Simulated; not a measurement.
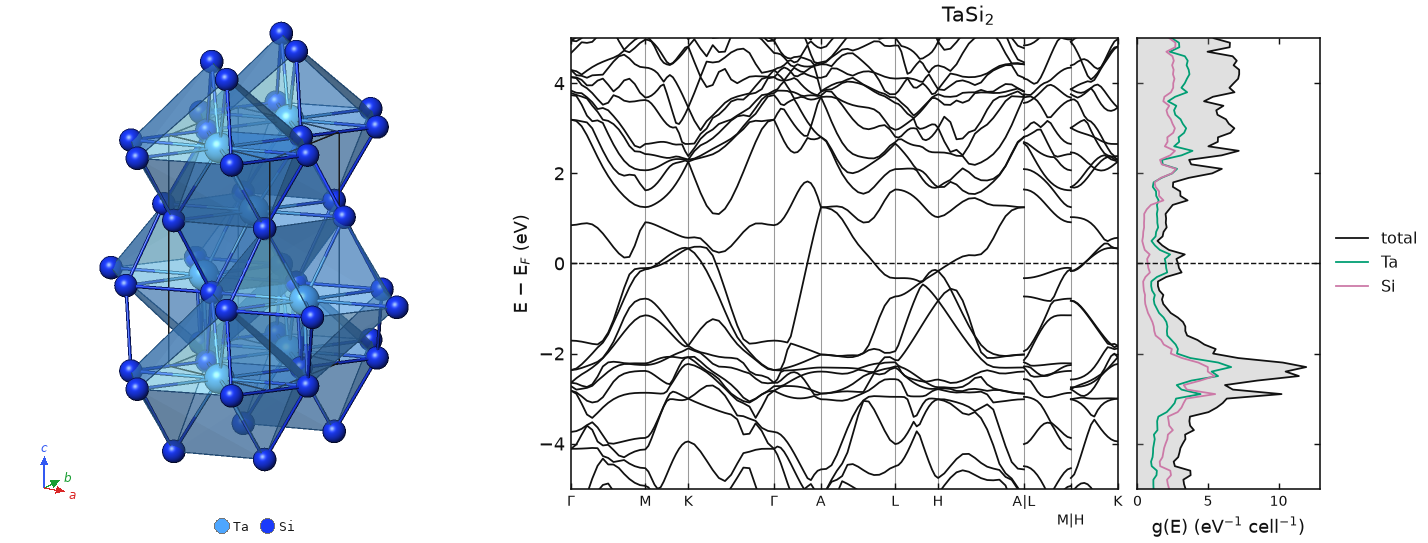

Write a caption that states what the plot shows.

Band structure and density of states of TaSi₂, space group P6_422, 9 atoms in the cell, beside the structure. DFT r2SCAN, scalar-relativistic, plane waves, PAW, no spin polarisation, 12×12×6 k mesh, Gaussian smearing of 0.1 eV. Energies are counted from the Fermi level. The partial curves are projected on Löwdin-orthogonalised atomic shells.

A metal: 2 bands cross the Fermi level along this path. At L the nearest levels lie 0.33 eV below and 1.64 eV above the Fermi level. The density of states at the Fermi level is about 3 per eV and cell (mean within 0.25 eV), or 0.33 per atom. By projected weight, the states within 0.3 eV of the Fermi level are Ta (70 %) and Si (30 %).

Spin-orbit coupling is left out, which matters for Ta.

Run time: the r2SCAN single point behind this (9 atoms in its input) needed 88 s on 2 threads of AMD EPYC 9R45 (Zen 5), with a peak memory of 1.4 GiB. The host was shared with other jobs. The program was a development build.
